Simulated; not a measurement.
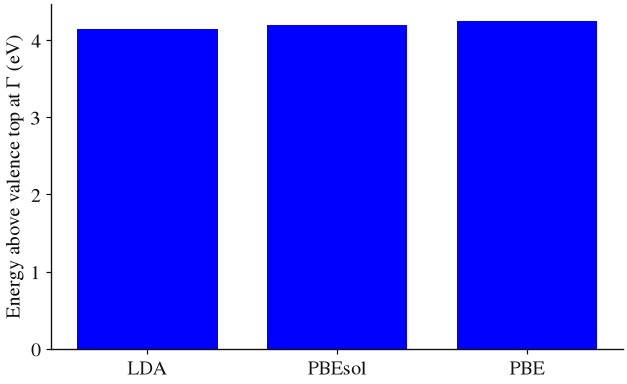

Lowest conduction level at Γ, counted from the valence-band top at Γ, by several methods on one cell of antifluorite-type Be2C, space group Fm-3m, 3 atoms in the primitive cell, volume scaled by a factor 0.94; cubic a = 4.242 Å. All runs are without spin-orbit coupling and carry no moments. The cell is at 14 GPa in PBE. The smallest gap lies off these points.

| method | program | Γ (eV) |
| --- | --- | --- |
| LDA | unnamed code | 4.14 |
| PBEsol | unnamed code | 4.20 |
| PBE | unnamed code | 4.25 |

### Estimate the r2SCAN values. It was run as: r2SCAN, built-in PAW, 11×11×11 k mesh, 500 eV cutoff, Fermi-Dirac smearing of 0.05 eV.

A meta-GGA of this kind opens the gap over the LDA and GGA values shown, the highest of which is 4.25 eV (PBE) at Γ. r2SCAN gives 4.76 eV at Γ, which is +0.51 eV from PBE at Γ.

### How do the methods rank at Γ?

From low to high: LDA 4.14, PBEsol 4.20, PBE 4.25, r2SCAN 4.76 eV.

Settings. LDA: built-in PAW, 11×11×11 k mesh, 420 eV cutoff, Fermi-Dirac smearing of 0.05 eV. PBEsol: built-in PAW, 11×11×11 k mesh, 420 eV cutoff, Fermi-Dirac smearing of 0.05 eV. PBE: built-in PAW, 11×11×11 k mesh, 420 eV cutoff, Fermi-Dirac smearing of 0.05 eV.

LDA, GGA and most meta-GGA functionals understate gaps. LDA, PBEsol and r2SCAN: the PAW data sets were made with another functional. Over all k points computed the smallest gap is 1.31 eV in LDA, 1.20 eV in PBEsol, 1.29 eV in PBE and 1.66 eV in r2SCAN, from the valence top at Γ to the conduction bottom at a point off the named ones, and such a mesh can miss a smaller one.

Wall times with 3 atoms in the input: LDA single point, 0.43 s on 2 threads; PBEsol single point, 0.56 s on 2 threads; PBE single point, 0.77 s on one thread; r2SCAN single point, 1.1 s on 2 threads. They ran on various AMD EPYC, Arm Neoverse and Intel Xeon processors. Launch command of the longest: `dft run input.yaml --threads 2 --pin off --max-ram 5632MiB --backend cpu --events-out ev --progress --plain --runs-dir out`. This isn't a like-for-like benchmark. The hosts were shared, and the program was a development build.
